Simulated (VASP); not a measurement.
# Electronic-structure run of TiO2 (part 1 of 2)

- system: TiO2 (P4₂/mnm, 6 atoms in the cell)
- method: Kohn-Sham DFT of a periodic cell, PBE, VASP PAW PBE potentials, hard, no spin polarisation (VASP 6.6.1)

The structure derives from a Materials Project entry.

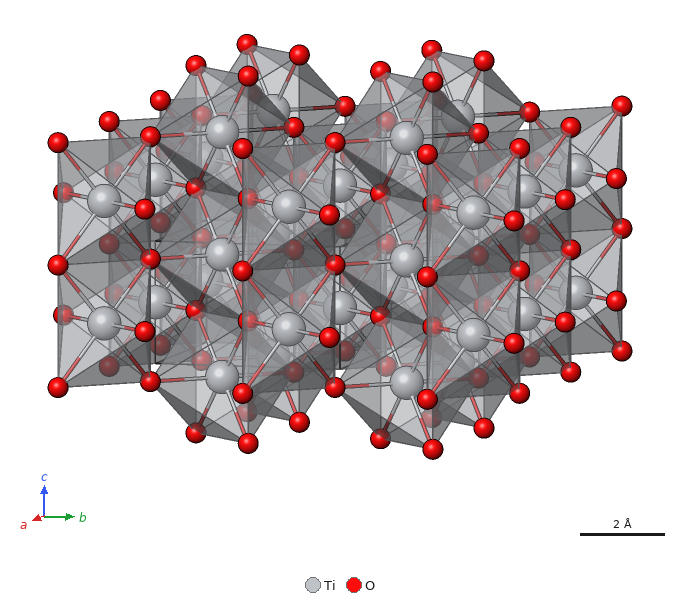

*The structure as given in the input (polyhedral view of the cell of the calculation, repeated 2 × 2 × 2, seen slightly off an axis; polyhedra are completed across the faces of the cell).*

## INCAR
```
ALGO     = Normal         # electronic algorithm
EDIFF    = 1E-7           # SCF threshold, eV
ENCUT    = 900            # plane-wave cutoff, eV
GGA      = PE             # functional
ISIF     = 2              # what is computed and relaxed
ISMEAR   = -1             # smearing method
LASPH    = True           # aspherical terms in the spheres
LCHARG   = False          # write CHGCAR
LMAXMIX  = 4              # l up to which the mixer works
LREAL    = False          # projectors in reciprocal space
LWAVE    = False          # write WAVECAR
NELM     = 60             # most SCF steps
PREC     = Accurate       # precision mode
SIGMA    = 0.05           # smearing width, eV
```

## KPOINTS
```
k-points
0
Gamma
  6 6 9
```

## KPOINTS_OPT
```
path GXMGZRAZ,XR,MA
10
line-mode
reciprocal
 0.0000000000  0.0000000000  0.0000000000  G
 0.0000000000  0.5000000000  0.0000000000  X

 0.0000000000  0.5000000000  0.0000000000  X
 0.5000000000  0.5000000000  0.0000000000  M

 0.5000000000  0.5000000000  0.0000000000  M
 0.0000000000  0.0000000000  0.0000000000  G

 0.0000000000  0.0000000000  0.0000000000  G
 0.0000000000  0.0000000000  0.5000000000  Z

 0.0000000000  0.0000000000  0.5000000000  Z
 0.0000000000  0.5000000000  0.5000000000  R

 0.0000000000  0.5000000000  0.5000000000  R
 0.5000000000  0.5000000000  0.5000000000  A

 0.5000000000  0.5000000000  0.5000000000  A
 0.0000000000  0.0000000000  0.5000000000  Z

 0.0000000000  0.5000000000  0.0000000000  X
 0.0000000000  0.5000000000  0.5000000000  R

 0.5000000000  0.5000000000  0.0000000000  M
 0.5000000000  0.5000000000  0.5000000000  A
```

## POSCAR
```
TiO2
1.0
    4.5998373239      0.0000000000      0.0000000000
    0.0000000000      4.5998373239      0.0000000000
    0.0000000000      0.0000000000      2.9592135600
Ti O
2 4
Direct
    0.0000000000      0.0000000000      0.5000000000
    0.5000000000      0.5000000000      0.0000000000
    0.3043213200      0.3043213200      0.5000000000
    0.1956786800      0.8043213200      0.0000000000
    0.8043213200      0.1956786800      0.0000000000
    0.6956786800      0.6956786800      0.5000000000
```

Launched with:
```bash
cat potpaw_PBE.64/Ti_sv/POTCAR potpaw_PBE.64/O_h/POTCAR > POTCAR
mpirun -np 1 vasp_std > vasp.out
```

## OSZICAR
```
N       E                     dE             d eps       ncg     rms          rms(c)
DAV:   1     0.876275974027E+03    0.87628E+03   -0.34680E+04  2800   0.298E+03
DAV:   2     0.150535478121E+03   -0.72574E+03   -0.70838E+03  2844   0.740E+02
DAV:   3    -0.537245140403E+02   -0.20426E+03   -0.19508E+03  4908   0.265E+02
DAV:   4    -0.702443663723E+02   -0.16520E+02   -0.16421E+02  3764   0.852E+01
DAV:   5    -0.711004732853E+02   -0.85611E+00   -0.85519E+00  4364   0.183E+01    0.327E+01
DAV:   6    -0.540096598070E+02    0.17091E+02   -0.11673E+02  3764   0.104E+02    0.125E+01
DAV:   7    -0.537721521333E+02    0.23751E+00   -0.16756E+01  3936   0.318E+01    0.767E+00
DAV:   8    -0.538056950806E+02   -0.33543E-01   -0.35914E+00  3728   0.182E+01    0.361E+00
DAV:   9    -0.536790661770E+02    0.12663E+00   -0.14076E+00  3904   0.109E+01    0.126E+00
DAV:  10    -0.536890396596E+02   -0.99735E-02   -0.14076E-01  3828   0.292E+00    0.346E-01
DAV:  11    -0.536875284635E+02    0.15112E-02   -0.18216E-02  3908   0.106E+00    0.876E-02
DAV:  12    -0.536876432912E+02   -0.11483E-03   -0.12971E-03  3896   0.321E-01    0.653E-02
DAV:  13    -0.536876023917E+02    0.40899E-04   -0.27139E-04  3972   0.145E-01    0.985E-03
DAV:  14    -0.536876068723E+02   -0.44806E-05   -0.32268E-05  4008   0.514E-02    0.171E-02
DAV:  15    -0.536876042237E+02    0.26486E-05   -0.14259E-05  3760   0.421E-02    0.206E-03
DAV:  16    -0.536876042837E+02   -0.60005E-07   -0.81351E-07  3724   0.631E-03
   1 F= -.53687604E+02 E0= -.53687604E+02  d E =-.525935E-09
       N       E                     dE             ncg
DAV:   1     0.130282877217E+05   -0.48758E+05     2800
DAV:   2    -0.213948397177E+05   -0.34423E+05     2892
DAV:   3    -0.278745343898E+05   -0.64797E+04     4868
DAV:   4    -0.286451368933E+05   -0.77060E+03     4444
DAV:   5    -0.287202561815E+05   -0.75119E+02     4176
DAV:   6    -0.287245328141E+05   -0.42766E+01     3884
DAV:   7    -0.287247373761E+05   -0.20456E+00     4152
DAV:   8    -0.287247514429E+05   -0.14067E-01     3936
DAV:   9    -0.287247522340E+05   -0.79100E-03     4136
DAV:  10    -0.287247522728E+05   -0.38884E-04     2712
DAV:  11    -0.287247522746E+05   -0.17771E-05     2492
DAV:  12    -0.287247522747E+05   -0.10656E-06     2036
DAV:  13    -0.287247522747E+05   -0.21293E-07     2000
       N       E                     dE             ncg
DAV:   1     0.351382701053E+05   -0.80022E+05     2240
DAV:   2     0.779937140221E+04   -0.27339E+05     2292
DAV:   3     0.252170986646E+04   -0.52777E+04     3900
DAV:   4     0.190171001648E+04   -0.62000E+03     3624
DAV:   5     0.186192072540E+04   -0.39789E+02     3356
DAV:   6     0.186082759176E+04   -0.10931E+01     3140
DAV:   7     0.186078057992E+04   -0.47012E-01     3348
DAV:   8     0.186077828978E+04   -0.22901E-02     3112
DAV:   9     0.186077814809E+04   -0.14169E-03     3344
DAV:  10     0.186077813667E+04   -0.11412E-04     2148
DAV:  11     0.186077813569E+04   -0.98491E-06     1952
DAV:  12     0.186077813560E+04   -0.84714E-07     1660
```

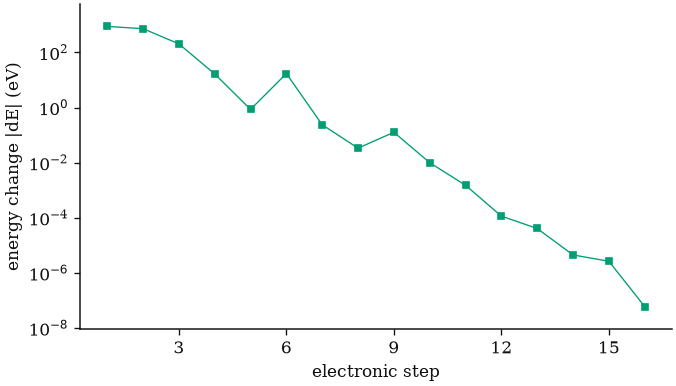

*Convergence of the self-consistent field: energy change |dE| against the electronic step.*

It takes 16 electronic steps. The density is held fixed in the first few steps, and dE rises again when its update begins.

## Parts of OUTCAR
```
EDIFF = 1E-7
   ENCUT = 900
   GGA = PE
   ISIF = 2
   ISMEAR = -1
   LASPH = True
   LREAL = False
   NELM = 60
   PREC = Accurate

 ion  position               nearest neighbor table
   1  0.000  0.000  0.500-   4 1.95   5 1.95   4 1.95   5 1.95   3 1.98   6 1.98
   2  0.500  0.500  0.000-   3 1.95   6 1.95   3 1.95   6 1.95   5 1.98   4 1.98
   3  0.304  0.304  0.500-   2 1.95   2 1.95   1 1.98
   4  0.196  0.804  0.000-   1 1.95   1 1.95   2 1.98
   5  0.804  0.196  0.000-   1 1.95   1 1.95   2 1.98
   6  0.696  0.696  0.500-   2 1.95   2 1.95   1 1.98

  LATTYP: Found a simple tetragonal cell.
 ALAT       =     4.5998373239
 C/A-ratio  =     0.6433300466

  Lattice vectors:

 A1 = (   4.5998373239,   0.0000000000,   0.0000000000)
 A2 = (   0.0000000000,   4.5998373239,   0.0000000000)
 A3 = (   0.0000000000,   0.0000000000,   2.9592135600)

Analysis of symmetry for initial positions (statically):
=====================================================================
 Subroutine PRICEL returns:
 Original cell was already a primitive cell.

 Routine SETGRP: Setting up the symmetry group for a
 simple tetragonal supercell.

 Subroutine GETGRP returns: Found 16 space group operations
 (whereof  8 operations were pure point group operations)
 out of a pool of 16 trial point group operations.

The static configuration has the point symmetry D_2h.
 The point group associated with its full space group is D_4h.

Analysis of symmetry for dynamics (positions and initial velocities):
=====================================================================
 Subroutine PRICEL returns:
 Original cell was already a primitive cell.

 Routine SETGRP: Setting up the symmetry group for a
 simple tetragonal supercell.

 Subroutine GETGRP returns: Found 16 space group operations
 (whereof  8 operations were pure point group operations)
 out of a pool of 16 trial point group operations.

The dynamic configuration has the point symmetry D_2h.
 The point group associated with its full space group is D_4h.

 Subroutine INISYM returns: Found 16 space group operations
 (whereof  8 operations are pure point group operations),
 and found     1 'primitive' translations

----------------------------------------------------------------------------------------

                                     Primitive cell

  volume of cell :      62.6125

  direct lattice vectors                    reciprocal lattice vectors
     4.599837324  0.000000000  0.000000000     0.217398993  0.000000000  0.000000000
     0.000000000  4.599837324  0.000000000     0.000000000  0.217398993  0.000000000
     0.000000000  0.000000000  2.959213560     0.000000000  0.000000000  0.337927622

  length of vectors
     4.599837324  4.599837324  2.959213560     0.217398993  0.217398993  0.337927622

  position of ions in fractional coordinates (direct lattice)
     0.000000000  0.000000000  0.500000000
     0.500000000  0.500000000  0.000000000
     0.304321320  0.304321320  0.500000000
     0.195678680  0.804321320  0.000000000
     0.804321320  0.195678680  0.000000000
     0.695678680  0.695678680  0.500000000

  ion indices of the primitive-cell ions
   primitive index   ion index
                 1           1
                 2           2
                 3           3
                 4           4
                 5           5
                 6           6

----------------------------------------------------------------------------------------

 KPOINTS: k-points

Automatic generation of k-mesh.
 Grid dimensions read from file:
 generate k-points for:    6    6    9

 Generating k-lattice:

  Cartesian coordinates                     Fractional coordinates (reciprocal lattice)
     0.036233165  0.000000000  0.000000000     0.166666667  0.000000000  0.000000000
     0.000000000  0.036233165  0.000000000     0.000000000  0.166666667  0.000000000
     0.000000000  0.000000000  0.037547514     0.000000000  0.000000000  0.111111111

  Length of vectors
     0.036233165  0.036233165  0.037547514

  Shift w.r.t. Gamma in fractional coordinates (k-lattice)
     0.000000000  0.000000000  0.000000000

 Subroutine IBZKPT returns following result:
 ===========================================

 Found     50 irreducible k-points:

 Following reciprocal coordinates:
            Coordinates               Weight
  0.000000  0.000000  0.000000      1.000000
  0.166667  0.000000  0.000000      4.000000
  0.333333  0.000000  0.000000      4.000000
  0.500000  0.000000  0.000000      2.000000
  0.166667  0.166667  0.000000      4.000000
  0.333333  0.166667  0.000000      8.000000
  0.500000  0.166667  0.000000      4.000000
  0.333333  0.333333  0.000000      4.000000
  0.500000  0.333333  0.000000      4.000000
  0.500000  0.500000  0.000000      1.000000
  0.000000  0.000000  0.111111      2.000000
  0.166667  0.000000  0.111111      8.000000
  0.333333  0.000000  0.111111      8.000000
  0.500000  0.000000  0.111111      4.000000
  0.166667  0.166667  0.111111      8.000000
  0.333333  0.166667  0.111111     16.000000
  0.500000  0.166667  0.111111      8.000000
  0.333333  0.333333  0.111111      8.000000
  0.500000  0.333333  0.111111      8.000000
  0.500000  0.500000  0.111111      2.000000
  0.000000  0.000000  0.222222      2.000000
  0.166667  0.000000  0.222222      8.000000
  0.333333  0.000000  0.222222      8.000000
  0.500000  0.000000  0.222222      4.000000
 [... further k-points ...]
```
